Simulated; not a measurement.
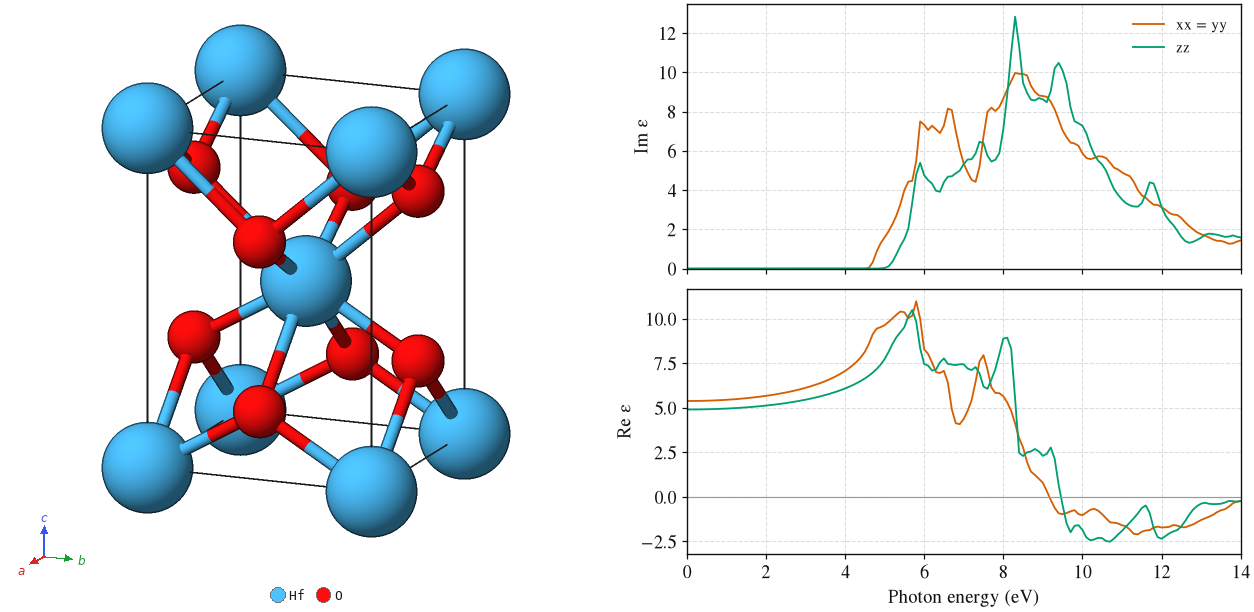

Imaginary and real parts of the dielectric function from interband transitions, 10×10×8 mesh, 0.1 eV broadening. The structure is drawn too. System: HfO$_{2}$, space group P4_2/nmc, 6 atoms in the cell. Level of theory: DFT PBEsol, scalar-relativistic, plane waves, PAW, no spin polarisation, 6×6×6 k mesh, Gaussian smearing of 0.01 eV.

The smallest direct gap is 4.65 eV; Im ε reaches a twentieth of its peak at about 4.8 eV. The most prominent peaks of Im ε (xx = yy) lie at 6.6 eV (8.2) and 8.3 eV (10). For zz they lie at 5.9 eV (5.4), 8.3 eV (13) and 9.4 eV (10). Two diagonal components agree and the third differs: the response is uniaxial. It doesn't absorb visible light: direct transitions start above 3.2 eV, in the ultraviolet.

Independent particles: no excitons or local fields. Re ε holds only the bands summed; completed, the static electronic values are 5.57 and 5.09. Spin-orbit coupling is left out, which matters for Hf.

Time and hardware: the PBEsol single point behind this (6 atoms in its input) took 95 s of wall time on one thread of Intel Xeon 6975P-C (Granite Rapids), with a peak memory of 1.9 GiB. The host was shared with other jobs. The program was a development build.
